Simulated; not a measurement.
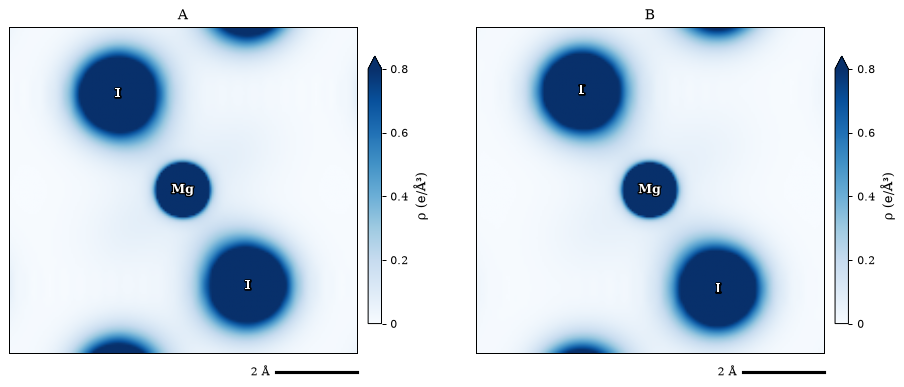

MgI₂. The valence electron density of two cells that differ in size, on the (110) plane of each (indices in the axes of the calculation cell), at one length scale and on one colour scale: B has 41.2 Å³ an atom and A 37.4.

Method: DFT PBE, scalar-relativistic, plane waves, PAW.

The density is the valence pseudo-density of a PAW calculation; it isn't the true density close to the nuclei.

### What changes from the larger cell to the smaller?

From the larger cell to the smaller, the shortest Mg–I contact goes from 2.98 to 2.87 Å, and the density at its midpoint from 0.24 to 0.28 e/Å³; the pressure goes from −0.7 to 2.4 GPa; the Kohn–Sham gap goes from 3.6 eV to 3.7 eV.

Run times: of two timed runs behind this (PBE single point; inputs of 3 atoms), the shorter took 2.1 s of wall time and the longer 2.2 s, on one thread of AMD EPYC 9R45 (Zen 5). The hosts were shared with other jobs. The program was a development build.
